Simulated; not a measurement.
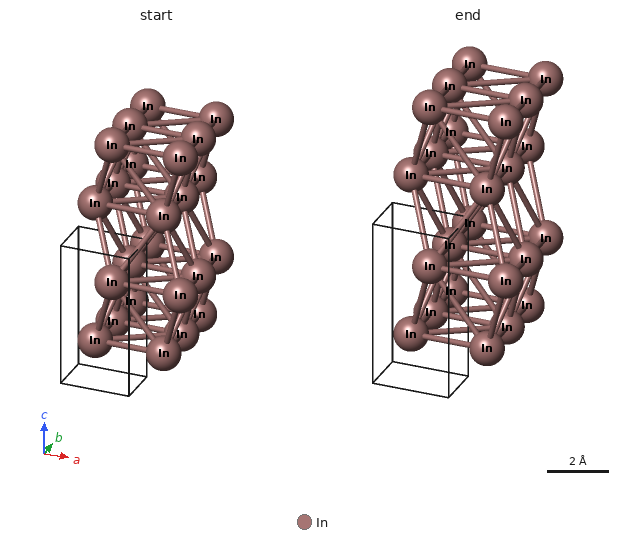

The structure of crystalline In (a generated structure, set up in P6_3/mmc) (coarse preliminary run) before (left) and after (right) a relaxation, at one scale.

The picture is a ball-and-stick view of the cell of the calculation, repeated 2 × 3 × 2 with one cell outlined, seen slightly off an axis.

Case: Y → In on all its sites, cell and atoms relaxed.

All numbers below come from DFT r2SCAN, scalar-relativistic, plane waves, PAW.

The input:
```yaml
crystal:
  lattice:
    - [3.0083697651, 0.0, 0.0]
    - [-1.5041848825, 2.6053246405, 0.0]
    - [0.0, 0.0, 4.6544199116]
  atoms:
    - { symbol: In, position: [0.3333333333, 0.6666666667, 0.25] }
    - { symbol: In, position: [0.6666666667, 0.3333333333, 0.75] }
basis:
  ecutwfc: 500
kpoints:
  mp_grid: { grid: [6, 6, 4] }
hamiltonian:
  xc: r2scan
scf:
  occupations: { method: gaussian, width: 0.1 }
output:
  forces: true
  stress: true
  eigenvalues: true
relax:
  adjacent_minimum: "off"
  f_tol: 0.05
  max_steps: 60
  cell: { stress_tol: 0.5 }
```

Command:
```bash
dft run input.yaml --threads 1 --pin off --max-ram 2560MiB --backend cpu --events-out ev --progress --plain --runs-dir out
```

What changed between the two?

Answer. No atom moves by more than 0.005 Å relative to the cell. The drawn cell changes as follows: a = b 3.008 → 3.343 Å (+11.1 %), c 4.654 → 5.388 Å (+15.8 %); the volume changes by +42.9 %. Some distances before and after: In1–In2 2.904 → 3.314 Å, In1–In1 3.008 → 3.343 Å. The space group stays P6_3/mmc (No. 194). Over 4 accepted moves (5 points after the start) the energy falls by 1.462 eV per cell of the calculation. All forces vanish by symmetry, so only the cell relaxes. The pressure goes from 40.99 to 0.41 GPa. At 1 point the geometry stayed and the basis and grid were re-selected for the new cell (energy shift of 6.4 meV per cell of the calculation at most each time). The run took 18 s on 1 thread of Arm Neoverse V1, with other jobs on the host, peak memory 0.41 GiB.
